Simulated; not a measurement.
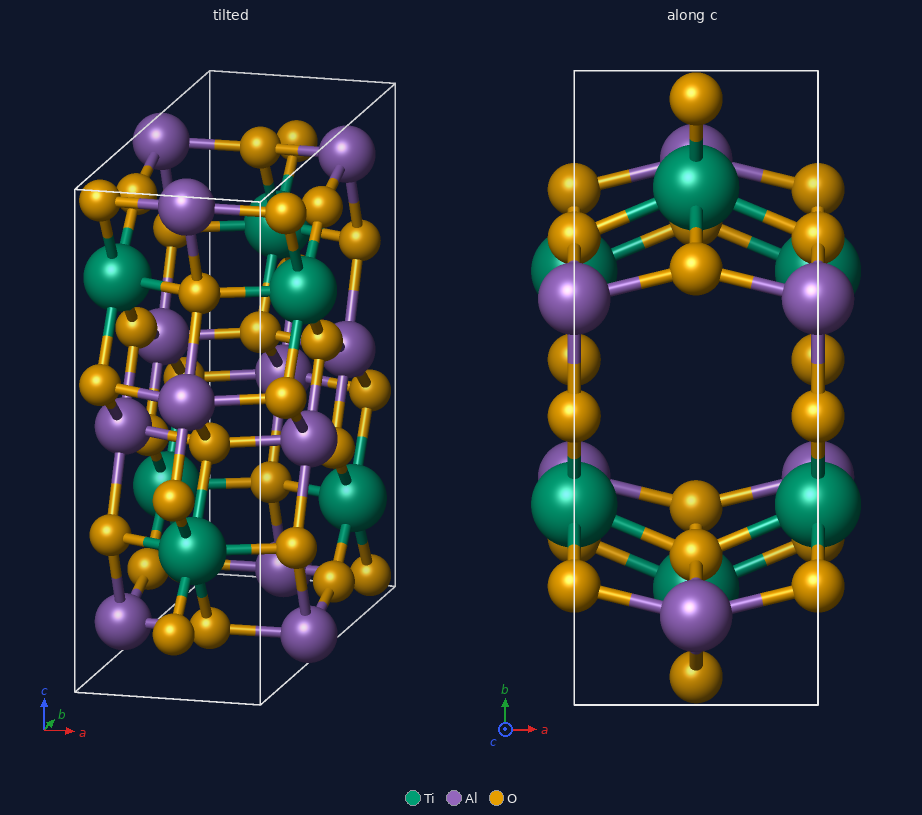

Structure drawing (ball-and-stick), viewed slightly off an axis and along the c axis. Lines trace the edges of the conventional unit cell.

Edges and angles: a = 3.592 Å, b = 9.346 Å, c = 9.670 Å, α = 90.00°, β = 90.00°, γ = 90.00°.

Sticks join Al–O up to 2.33 Å, O–Ti up to 2.45 Å (cut-off distances).

The composition is TiAl$_{2}$O$_{5}$.

Q: Which Bravais lattice does it have?

A: Base-centred orthorhombic.

Q: What is Ti bonded to?

A: Each Ti has six O at about 1.8 to 2.1 Å. Some metal-metal contacts may not be counted.

Q: What kind of network do the bonds form?

A: The bonds build a three-dimensional framework.

Its origin is a structure listed in the Materials Project. A relaxation with DFT, r2SCAN, plane waves, PAW gave the geometry drawn.

Run time: the r2SCAN relaxation behind this (16 atoms in its input) took 35 s (wall time) on one NVIDIA H100 GPU, with 2 threads of AMD EPYC 7R13 (Zen 3). The host was shared, and the program was a development build.
